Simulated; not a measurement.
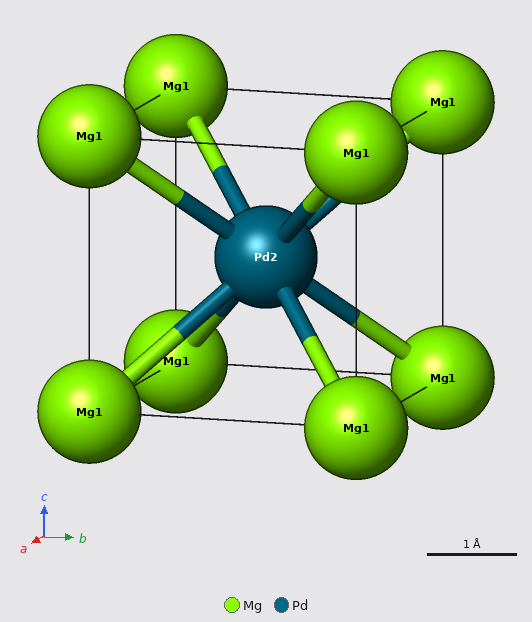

The structure as given in the input (ball-and-stick view of the cell of the calculation, seen slightly off an axis; atoms are numbered from 1 in the order of the input). An atom can appear more than once, as a periodic image. Near neighbours in the periodic cell (some may lie outside the picture): Mg has 8 Pd at 2.73 Å; Pd has 8 Mg at 2.73 Å.

## Run report: MgPd, elastic-constant calculation (part 1 of 2)

- system: MgPd (Pm-3m, 2 atoms in the cell)
- method: DFT, r2SCAN, plane waves, PAW, no spin polarisation

The structure derives from an entry of the Crystallography Open Database. Some settings of this run were made unusual or wrong on purpose. Figures and captions count atoms from 1; the log counts them from 0 in places.

## What the program printed
```
Engine: dft, x86_64-unknown-linux-gnu
Pseudopotentials: kind: paw
Pseudopotential: Mg, paw, valence charge 10, recommended cutoff 500 eV (meta_gga), Mg.paw
Pseudopotential: Pd, paw, valence charge 18, recommended cutoff 500 eV (meta_gga), Pd.paw
Functional definition: r2SCAN
  parameter k0 = 0.174
  parameter k1 = 0.065
  parameter a1 = 4.9479
  exchange = r2scan_x(k0 = k0, k1 = k1, a1 = a1)
  correlation = r2scan_c
Crystal: 2 atoms, lattice volume = 31.386 Å³
Basis set: ecut = 500 eV, 799 PW (Γ), exchange–correlation on 96×96×96 points (64 copies of the dense FFT grid, shifted against one another)
Bands: 18, of which v1, the nominal top of the filled ones, is band 14 counted from 1 (13 counted from 0)
Symmetry: 48 space group operations
Space group: Pm-3m (ITA 221), of the structure as read, at distance tolerance 3.2e-5 Å
k-points: 120 of 2744
Non-local potential: Mg, projectors of the file, l = 0: 3, l = 1: 2, l = 2: 1
Non-local potential: Pd, projectors of the file, l = 0: 2, l = 1: 2, l = 2: 2, l = 3: 1
PAW form: soft (Blöchl's): semilocal exchange-correlation on the pseudo side does not see the compensation charge
PAW frozen core: Mg, regenerated for the run's functional (the file was generated under x = pbe(κ = 0.804, μ = 0.2195149727645171), c = pbe(β = 0.06672455060314922))
PAW frozen core: Pd, regenerated for the run's functional (the file was generated under x = pbe(κ = 0.804, μ = 0.2195149727645171), c = pbe(β = 0.06672455060314922))
PAW one-centre angular grid: Mg, 302 points (default); XC on 224 Gauss nodes
PAW one-centre angular grid: Pd, 590 points (default); XC on 160 Gauss nodes
Initial density: superposition of atomic densities (neutral atoms: chi_scale 0, normalization atom), corrected by the library's trained network
Initial wavefunctions: pseudopotential atomic-orbital guess
Functional: x = r2scan, c = r2scan; τ floored in thin density (d = 2e-4 eV/Å³)
SCF iter   1: F=—  HF=-8913.579321 eV  |F-HF|=—  |Δ(HF+E_count)|=         —  Δρ=1.16e-2  dr2=2.76e-2  dr2_τ=9.26e-3  ethr=1.77e-3  ⟨swp⟩=5.1  Hψ=9942  notcnv=0
preconditioner: auto → none  [metal: Δε(μ)=0.013 eV  Ē_g=9.916 eV  σ=0.100 eV  W_gap=0.03  n_scr=6 (ndim 8)  ℏωp=23.0 eV  f_vac=0.000  D(μ)=0.70/eV (n_scr^D=6)  sad-step TF]
SCF iter   2: F=—  HF=-8913.607043 eV  |F-HF|=—  |Δ(HF+E_count)|=   2.77e-2  Δρ=5.81e-3  dr2=5.67e-3  dr2_τ=4.31e-4  ethr=9.87e-5  ⟨swp⟩=2.0  Hψ=4653  notcnv=0  defer=2
SCF iter   3: F=—  HF=-8913.606337 eV  |F-HF|=—  |Δ(HF+E_count)|=   7.06e-4  Δρ=1.86e-3  dr2=1.37e-3  dr2_τ=9.68e-5  ethr=2.03e-5  ⟨swp⟩=2.6  Hψ=3867  notcnv=0  defer=2
SCF iter   4: F=—  HF=-8913.606250 eV  |F-HF|=—  |Δ(HF+E_count)|=   8.66e-5  Δρ=1.27e-3  dr2=6.21e-4  dr2_τ=4.58e-5  ethr=4.88e-6  ⟨swp⟩=2.0  Hψ=2867  notcnv=0  defer=2
SCF iter   5: F=—  HF=-8913.606154 eV  |F-HF|=—  |Δ(HF+E_count)|=   9.63e-5  Δρ=5.16e-4  dr2=9.85e-5  dr2_τ=1.14e-6  ethr=2.22e-6  ⟨swp⟩=1.1  Hψ=2173  notcnv=0  defer=2
SCF iter   6: F=—  HF=-8913.606139 eV  |F-HF|=—  |Δ(HF+E_count)|=   1.49e-5  Δρ=1.01e-4  dr2=3.65e-6  dr2_τ=3.49e-8  ethr=3.52e-7  ⟨swp⟩=2.1  Hψ=2478  notcnv=0  defer=2
SCF iter   7: F=—  HF=-8913.606148 eV  |F-HF|=—  |Δ(HF+E_count)|=   8.97e-6  Δρ=8.83e-6  dr2=2.15e-8  dr2_τ=1.01e-9  ethr=1.31e-8  ⟨swp⟩=2.0  Hψ=2762  notcnv=0  defer=2
SCF iter   8: F=—  HF=-8913.606148 eV  |F-HF|=—  |Δ(HF+E_count)|=   3.69e-7  Δρ=9.98e-7  dr2=2.48e-10  dr2_τ=1.06e-11  ethr=7.67e-11  ⟨swp⟩=2.0  Hψ=3632  notcnv=0  defer=2
SCF iter   9: F=—  HF=-8913.606148 eV  |F-HF|=—  |Δ(HF+E_count)|=  3.64e-12  Δρ=1.39e-7  dr2=4.51e-12  dr2_τ=1.06e-13  ethr=8.85e-13 (applied; sched 1.00e-12)  ⟨swp⟩=2.2  Hψ=3705  notcnv=0  defer=2
SCF iter  10: F=—  HF=-8913.606148 eV  |F-HF|=—  |Δ(HF+E_count)|=    0.00e0  Δρ=8.51e-9  dr2=1.00e-14  dr2_τ=6.41e-16  ethr=1.00e-12  ⟨swp⟩=3.0  Hψ=8927  notcnv=0
SCF iter  11: F=-8913.606148 eV  HF=-8913.606148 eV  |F-HF|=1.82e-12  |Δ(HF+E_count)|=  1.82e-12  Δρ=1.77e-9  dr2=8.60e-16  dr2_τ=1.17e-16  ethr=1.00e-12  ⟨swp⟩=3.0  Hψ=6023  notcnv=0
SCF 1 converged in 11 iterations: F = -8913.606148 eV  dr2 = 8.60e-16
  greatest PAW one-centre occupation: 1.003 electrons in one spin orbital (limit 2), on the Pd atom at site 1 (counted from 0), in its partial waves of l = 0
Initial density: handed on by an earlier stage of this run
Initial wavefunctions: those handed on with the density
iter 1 solved again at ethr=1.00e-12 eV; its pass at ethr=3.10e-3 eV (dr2=3.58e-14 eV) is discarded
SCF iter   1: F=—  HF=-8913.606148 eV  |F-HF|=—  |Δ(HF+E_count)|=         —  Δρ=1.75e-9  dr2=8.38e-16  dr2_τ=1.12e-16  ethr=1.00e-12  ⟨swp⟩=1.0  Hψ=9795  notcnv=0
preconditioner: auto → none  [metal: Δε(μ)=0.025 eV  Ē_g=9.879 eV  σ=0.100 eV  W_gap=0.06  n_scr=6 (ndim 8)  ℏωp=23.0 eV  f_vac=0.000  D(μ)=0.68/eV (n_scr^D=0)]
SCF iter   2: F=-8913.606148 eV  HF=-8913.606148 eV  |F-HF|=1.82e-12  |Δ(HF+E_count)|=  1.82e-12  Δρ=1.61e-9  dr2=9.93e-16  dr2_τ=9.46e-17  ethr=1.00e-12  ⟨swp⟩=4.0  Hψ=7591  notcnv=0
SCF 2 converged in 2 iterations: F = -8913.606148 eV  dr2 = 9.93e-16
Crystal: 2 atoms, lattice volume = 31.135 Å³
Basis set: ecut = 500 eV, 775 PW (Γ), exchange–correlation on 96×96×96 points (64 copies of the dense FFT grid, shifted against one another)
Symmetry: 16 space group operations
k-points: 288 of 2744
iter 1 solved again at ethr=7.49e-6 eV; its pass at ethr=3.10e-3 eV (dr2=2.10e-3 eV) is discarded
SCF iter   1: F=—  HF=-8913.601816 eV  |F-HF|=—  |Δ(HF+E_count)|=         —  Δρ=2.16e-3  dr2=1.92e-3  dr2_τ=2.25e-3  ethr=7.49e-6  ⟨swp⟩=1.7  Hψ=28120  notcnv=0  defer=2
preconditioner: auto → none  [metal: Δε(μ)=0.016 eV  Ē_g=9.929 eV  σ=0.100 eV  W_gap=0.04  n_scr=6 (ndim 8)  ℏωp=23.1 eV  f_vac=0.000  D(μ)=0.67/eV (n_scr^D=0)]
SCF iter   2: F=—  HF=-8913.606027 eV  |F-HF|=—  |Δ(HF+E_count)|=   4.21e-3  Δρ=2.95e-3  dr2=2.89e-3  dr2_τ=2.50e-4  ethr=6.87e-6  ⟨swp⟩=2.0  Hψ=8617  notcnv=0  defer=2
SCF iter   3: F=—  HF=-8913.605455 eV  |F-HF|=—  |Δ(HF+E_count)|=   5.72e-4  Δρ=8.40e-4  dr2=1.47e-4  dr2_τ=6.57e-6  ethr=6.87e-6  ⟨swp⟩=2.0  Hψ=6338  notcnv=0  defer=2
SCF iter   4: F=—  HF=-8913.605456 eV  |F-HF|=—  |Δ(HF+E_count)|=   8.86e-7  Δρ=3.72e-4  dr2=4.53e-5  dr2_τ=1.97e-6  ethr=5.25e-7  ⟨swp⟩=2.0  Hψ=8658  notcnv=0  defer=2
SCF iter   5: F=—  HF=-8913.605449 eV  |F-HF|=—  |Δ(HF+E_count)|=   7.05e-6  Δρ=1.54e-4  dr2=7.36e-6  dr2_τ=2.48e-7  ethr=1.62e-7  ⟨swp⟩=1.1  Hψ=5246  notcnv=0  defer=2
SCF iter   6: F=—  HF=-8913.605444 eV  |F-HF|=—  |Δ(HF+E_count)|=   4.97e-6  Δρ=3.55e-5  dr2=3.94e-7  dr2_τ=1.17e-8  ethr=2.63e-8  ⟨swp⟩=2.2  Hψ=7070  notcnv=0  defer=2
SCF iter   7: F=—  HF=-8913.605444 eV  |F-HF|=—  |Δ(HF+E_count)|=   1.66e-7  Δρ=4.62e-6  dr2=5.84e-9  dr2_τ=2.05e-10  ethr=1.41e-9  ⟨swp⟩=2.2  Hψ=6856  notcnv=0  defer=2
SCF iter   8: F=—  HF=-8913.605444 eV  |F-HF|=—  |Δ(HF+E_count)|=  2.11e-10  Δρ=2.84e-7  dr2=1.66e-11  dr2_τ=9.94e-13  ethr=2.09e-11  ⟨swp⟩=2.1  Hψ=7700  notcnv=0  defer=2
SCF iter   9: F=—  HF=-8913.605444 eV  |F-HF|=—  |Δ(HF+E_count)|=  1.64e-11  Δρ=7.61e-8  dr2=1.29e-12  dr2_τ=6.01e-14  ethr=5.92e-14 (applied; sched 1.00e-12)  ⟨swp⟩=2.0  Hψ=9090  notcnv=0  defer=3
SCF iter  10: F=-8913.605444 eV  HF=-8913.605444 eV  |F-HF|=3.64e-12  |Δ(HF+E_count)|=  1.82e-12  Δρ=5.25e-9  dr2=3.28e-15  dr2_τ=9.83e-16  ethr=1.00e-12  ⟨swp⟩=3.0  Hψ=19719  notcnv=0
SCF 3 converged in 10 iterations: F = -8913.605444 eV  dr2 = 3.28e-15
Crystal: 2 atoms, lattice volume = 31.637 Å³
iter 1 solved again at ethr=8.94e-10 eV; its pass at ethr=3.10e-3 eV (dr2=2.50e-7 eV) is discarded
SCF iter   1: F=—  HF=-8913.605474 eV  |F-HF|=—  |Δ(HF+E_count)|=         —  Δρ=4.11e-5  dr2=2.18e-7  dr2_τ=9.81e-7  ethr=8.94e-10  ⟨swp⟩=2.4  Hψ=28344  notcnv=0
preconditioner: auto → none  [metal: Δε(μ)=0.013 eV  Ē_g=9.817 eV  σ=0.100 eV  W_gap=0.03  n_scr=6 (ndim 8)  ℏωp=22.9 eV  f_vac=0.000  D(μ)=0.69/eV (n_scr^D=2)]
SCF iter   2: F=—  HF=-8913.605481 eV  |F-HF|=—  |Δ(HF+E_count)|=   7.13e-6  Δρ=4.44e-5  dr2=5.39e-7  dr2_τ=5.85e-8  ethr=7.80e-10  ⟨swp⟩=2.2  Hψ=9358  notcnv=0  recentre
SCF iter   3: F=—  HF=-8913.605481 eV  |F-HF|=—  |Δ(HF+E_count)|=   8.65e-8  Δρ=2.33e-5  dr2=4.66e-8  dr2_τ=2.69e-8  ethr=7.80e-10  ⟨swp⟩=2.0  Hψ=6729  notcnv=0
SCF iter   4: F=—  HF=-8913.605481 eV  |F-HF|=—  |Δ(HF+E_count)|=   5.72e-7  Δρ=5.45e-6  dr2=4.87e-9  dr2_τ=2.01e-9  ethr=1.67e-10  ⟨swp⟩=2.0  Hψ=7040  notcnv=0
SCF iter   5: F=—  HF=-8913.605481 eV  |F-HF|=—  |Δ(HF+E_count)|=   3.79e-8  Δρ=4.90e-6  dr2=7.84e-9  dr2_τ=2.56e-10  ethr=1.74e-11  ⟨swp⟩=2.1  Hψ=8457  notcnv=0
SCF iter   6: F=—  HF=-8913.605481 eV  |F-HF|=—  |Δ(HF+E_count)|=  7.97e-10  Δρ=1.70e-6  dr2=9.17e-10  dr2_τ=2.50e-11  ethr=1.74e-11  ⟨swp⟩=2.3  Hψ=7071  notcnv=0
SCF iter   7: F=—  HF=-8913.605481 eV  |F-HF|=—  |Δ(HF+E_count)|=  7.28e-11  Δρ=3.05e-7  dr2=2.79e-11  dr2_τ=7.45e-13  ethr=3.28e-12  ⟨swp⟩=2.2  Hψ=7346  notcnv=0
SCF iter   8: F=—  HF=-8913.605481 eV  |F-HF|=—  |Δ(HF+E_count)|=  3.64e-12  Δρ=3.11e-8  dr2=2.87e-13  dr2_τ=7.46e-15  ethr=9.97e-14 (applied; sched 1.00e-12)  ⟨swp⟩=2.1  Hψ=7091  notcnv=0  defer=3
SCF iter   9: F=-8913.605481 eV  HF=-8913.605481 eV  |F-HF|=1.82e-12  |Δ(HF+E_count)|=  5.46e-12  Δρ=3.13e-9  dr2=2.27e-15  dr2_τ=1.65e-16  ethr=1.00e-12  ⟨swp⟩=2.2  Hψ=18419  notcnv=0
SCF 4 converged in 9 iterations: F = -8913.605481 eV  dr2 = 2.27e-15
Basis set: ecut = 500 eV, 787 PW (Γ), exchange–correlation on 96×96×96 points (64 copies of the dense FFT grid, shifted against one another)
Symmetry: 8 space group operations
k-points: 456 of 2744
iter 1 solved again at ethr=1.49e-7 eV; its pass at ethr=3.10e-3 eV (dr2=4.17e-5 eV) is discarded
```

Of two timed runs behind this (inputs of 2 atoms), the shorter needed 74 s of wall time and the longer 75 s, on one thread of AMD EPYC 7R43 (Zen 3). For example: r2SCAN elastic-constant run, 74 s. Launch command: `dft run input.yaml --threads 1 --pin off --max-ram 2560MiB --backend cpu --events-out ev --progress --plain --runs-dir out`. The hosts were shared, and the program was a development build.
